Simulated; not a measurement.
Au: single-point calculation

The run: single-point calculation of Au (Immm, 1 atom in the cell). Method and program: DFT r2SCAN, scalar-relativistic, plane waves, PAW, no spin polarisation.

The structure derives from a Materials Project entry. It belongs to a series of runs on one base structure; here: strain -0.0500 x Voigt [1, -1, 0, 0, 0, 0], atoms carried along.

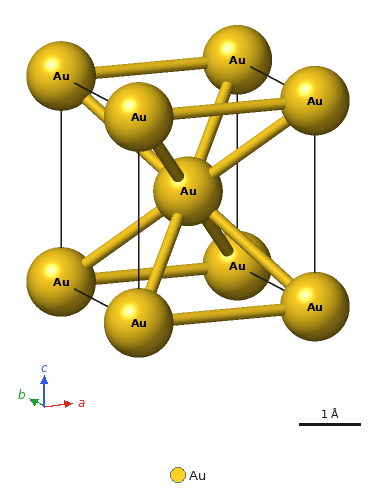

**Figure 1.** The input geometry (ball-and-stick view of the cell 2 times as large as that of the calculation, set on its symmetry axes, seen slightly off an axis).

### Key numbers

```csv
quantity,value
outcome,converged
space group (tolerance 0.01 Å),Immm (71)
electrons treated,19
free energy,−13163.4848 eV
Fermi energy,18.860 eV
gap on the k-point mesh,none (metallic)
pressure,−4.31 GPa
largest force (length of the vector),under 0.001 eV/Å
hardware,"1 thread of AMD EPYC (Zen 5), 32 GiB of memory available, shared host"
wall time,24 s
peak memory,0.87 GiB
```

### Remarks

Spin–orbit coupling is left out, which matters for Au.

### Input
```yaml
crystal:
  lattice:
    - [-1.57440555, 1.74013245, 1.657269]
    - [1.57440555, -1.74013245, 1.657269]
    - [1.57440555, 1.74013245, -1.657269]
  atoms:
    - { symbol: Au, position: [0.0, 0.0, 0.0] }
basis:
  ecutwfc: 500
kpoints:
  mp_grid: { grid: [24, 24, 24] }
hamiltonian:
  xc: r2scan
scf:
  occupations: { method: gaussian, width: 0.15 }
output:
  forces: true
  stress: true
  eigenvalues: true
  write_density: true
  write_potential: true
  elf: true
  volumetric_format: npy
```

Run as:
```bash
dft run input.yaml --threads 1 --pin off --max-ram 2560MiB --backend cpu --events-out ev --progress --plain --runs-dir out
```

### Output
```
Engine: dft, x86_64-unknown-linux-gnu
Pseudopotentials: kind: paw
Pseudopotential: Au, paw, valence charge 19, recommended cutoff 500 eV (meta_gga), Au.paw
Functional definition: r2SCAN
  parameter k0 = 0.174
  parameter k1 = 0.065
  parameter a1 = 4.9479
  exchange = r2scan_x(k0 = k0, k1 = k1, a1 = a1)
  correlation = r2scan_c
Crystal: 1 atoms, lattice volume = 18.162 Å³
Basis set: ecut = 500 eV, 461 PW (Γ), exchange–correlation on 96×96×96 points (64 copies of the dense FFT grid, shifted against one another)
Bands: 14, of which v1, the nominal top of the filled ones, is band 10 counted from 1 (9 counted from 0)
Symmetry: 8 space group operations
Space group: Immm (ITA 71), of the structure as read, at distance tolerance 2.6e-5 Å
k-points: 1963 of 13824
Non-local potential: Au, projectors of the file, l = 0: 3, l = 1: 2, l = 2: 2, l = 3: 1
PAW form: soft (Blöchl's): semilocal exchange-correlation on the pseudo side does not see the compensation charge
PAW frozen core: Au, regenerated for the run's functional (the file was generated under x = pbe(κ = 0.804, μ = 0.2195149727645171), c = pbe(β = 0.06672455060314922))
PAW one-centre angular grid: Au, 590 points (default); XC on 160 Gauss nodes
Initial density: superposition of atomic densities (neutral atoms: chi_scale 0, normalization atom), corrected by the library's trained network
Initial wavefunctions: pseudopotential atomic-orbital guess
Functional: x = r2scan, c = r2scan; τ floored in thin density (d = 2e-4 eV/Å³)
SCF iter   1: F=—  HF=-13163.492441 eV  |F-HF|=—  |Δ(HF+E_count)|=         —  Δρ=1.48e-2  dr2=4.20e-2  dr2_τ=3.38e-3  ethr=1.77e-3  ⟨swp⟩=4.7  Hψ=141356  notcnv=0
preconditioner: auto → none  [metal: Δε(μ)=0.013 eV  Ē_g=16.414 eV  σ=0.150 eV  W_gap=0.05  n_scr=8 (ndim 8)  ℏωp=28.9 eV  f_vac=0.000  D(μ)=0.30/eV (n_scr^D=0)  sad-step TF]
SCF iter   2: F=—  HF=-13163.483910 eV  |F-HF|=—  |Δ(HF+E_count)|=   8.53e-3  Δρ=5.75e-3  dr2=5.66e-3  dr2_τ=1.12e-3  ethr=2.21e-4  ⟨swp⟩=1.0  Hψ=43186  notcnv=0
SCF iter   3: F=—  HF=-13163.484632 eV  |F-HF|=—  |Δ(HF+E_count)|=   7.22e-4  Δρ=1.55e-3  dr2=3.16e-4  dr2_τ=1.94e-5  ethr=2.98e-5  ⟨swp⟩=2.2  Hψ=35407  notcnv=0
SCF iter   4: F=—  HF=-13163.484817 eV  |F-HF|=—  |Δ(HF+E_count)|=   1.85e-4  Δρ=4.81e-4  dr2=4.09e-5  dr2_τ=2.45e-6  ethr=1.66e-6  ⟨swp⟩=2.0  Hψ=45416  notcnv=0
SCF iter   5: F=—  HF=-13163.484807 eV  |F-HF|=—  |Δ(HF+E_count)|=   9.51e-6  Δρ=5.80e-5  dr2=4.71e-7  dr2_τ=1.60e-8  ethr=2.15e-7  ⟨swp⟩=2.3  Hψ=37643  notcnv=0
SCF iter   6: F=-13163.484808 eV  HF=-13163.484808 eV  |F-HF|=2.73e-10  |Δ(HF+E_count)|=   7.45e-8  Δρ=6.32e-6  dr2=4.14e-9  dr2_τ=3.59e-10  ethr=5.26e-10  ⟨swp⟩=9.4  Hψ=177190  notcnv=0
SCF 1 converged in 6 iterations: F = -13163.484808 eV  dr2 = 4.14e-9
  greatest PAW one-centre occupation: 1.003 electrons in one spin orbital (limit 2), on the Au atom at site 0 (counted from 0), in its partial waves of l = 0
```

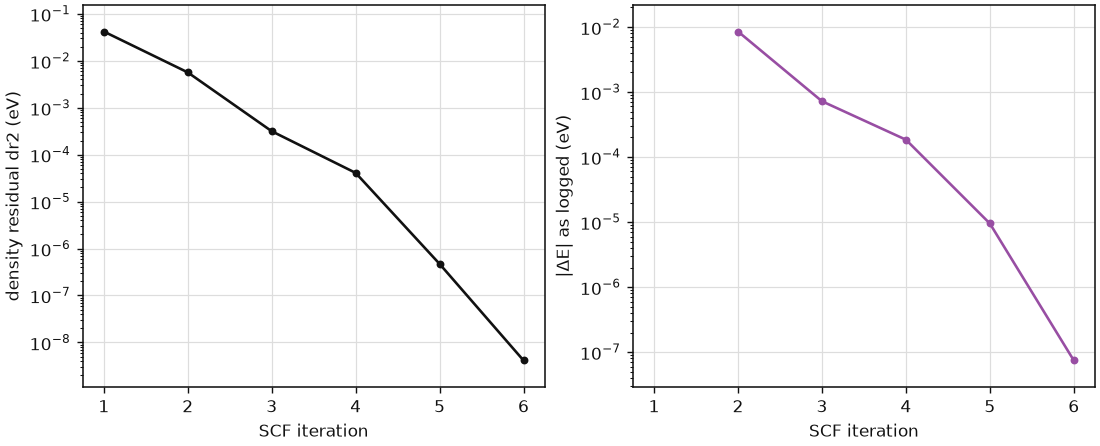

**Figure 2.** Convergence of the self-consistent field: density residual dr2 and size of the energy change against the SCF iteration. The residual falls at every step.

```
SCF converged after 6 iterations
Free energy (F): -13163.484808 eV
Harris-Foulkes:  -13163.484808 eV  (|F-HF|=2.73e-10)
Internal energy: -13163.481691 eV  (E = F + TS)
E sigma→0 (E₀):  -13163.483249 eV
Entropy (-TS):   -0.003117 eV (-3.117 meV/atom)
Fermi energy:    18.859677 eV
--- Per-component energies (eV) ---
  E_band       = -253.691566
  E_kinetic    = 604.735706
  E_local      = -1804.939668  (includes V_loc(G=0)·N_el)
  E_nonlocal   = 75.957995
  E_hartree    = 765.588063
  E_xc         = -217.649446
  E_vxc        = -306.090386  (∫ρ·V_xc dr)
  E_paw        = -9731.284116  (= ΣΔE_a)
  E_vpaw       = -375.442182  (= ΣTr[D̂ρ^β])
  E_aug_tail   = 0.000717  (compensation charges beyond the density's cutoff)
  E_vtau       = 20.907242  (kinetic-family band-sum trace: ∫τ·v_τ [+ j·A + Jᵃ·Aᵃ] dr)
  E_ewald      = -2855.714618
  E_core_change = -0.176324  (= ΣΔE_core)
  E_smearing   = -0.003117  (= −TS)
  E_closure    = 0.000000  (closes the sum)
  Σ components = -13163.484808   (vs F -13163.484808, Δ=0.00e0)
--- Forces (eV/Å), atoms counted from 1 ---
  atom   1  Au     0.00000000     0.00000000     0.00000000
  max |Σ_I F_I| component: 0.00e0 eV/Å
--- Stress (GPa, compression-positive) ---
       -4.720167       0.000000       0.000000
        0.000000      -3.947616       0.000000
        0.000000       0.000000      -4.264110
  P = ⅓ Tr σ = -4.3106 GPa (-43.106 kbar)
--- Band table (eV; the first three rows and the last of 1963) ---
  k-point 0: bands = ["-88.6482", "-39.4261", "-39.4260", "-39.4252", "9.3976", "13.7130", "14.0549", "14.3121", "15.4093", "16.0102", "35.1926", "35.8834", "36.9728", "41.4297"]
  k-point 1: bands = ["-88.6481", "-39.4293", "-39.4264", "-39.4261", "9.4614", "13.7287", "14.0557", "14.3191", "15.4081", "15.9923", "35.2303", "35.9581", "36.9105", "40.8810"]
  k-point 2: bands = ["-88.6475", "-39.4389", "-39.4297", "-39.4262", "9.6503", "13.7566", "14.0564", "14.3596", "15.4064", "15.9445", "35.3122", "36.1775", "36.6305", "40.0121"]
  k-point 1962: bands = ["-88.6294", "-39.5881", "-39.5680", "-39.5504", "12.2024", "12.2374", "16.7634", "16.8640", "16.9723", "24.0066", "25.3492", "26.9177", "27.8851", "34.1097"]
```

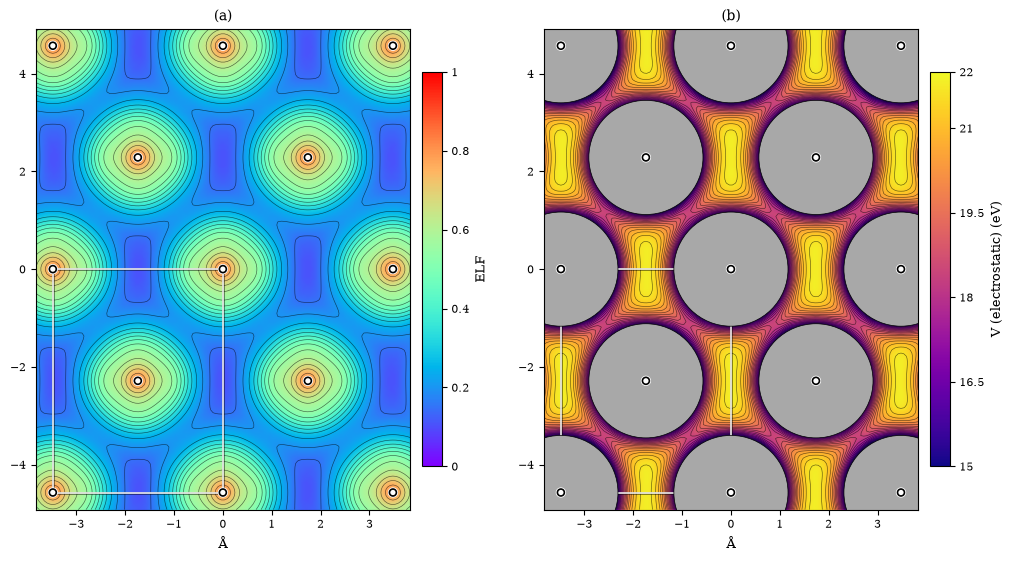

**Figure 3.** (a) electron localisation function; (b) electrostatic potential (local pseudopotential plus Hartree) felt by an electron on the (11̄0) plane of the conventional cell. Circles mark the nuclei in the plane (Au). Grey discs, where drawn, cover atomic cores. Au–Au (2.87 Å): the ELF is about 0.20 at the midpoint; no shared electron pair. The strong features right at Au lie inside the PAW spheres (semicore, d or f shells) and say nothing about bonding. Outside the cores the potential energy rises away from the atoms and is highest about 1.8 Å from the nearest atoms; outside the discs it spans about 6 eV, and its zero is arbitrary. In a PAW calculation such maps are meaningful between the atoms, not at the nuclei.
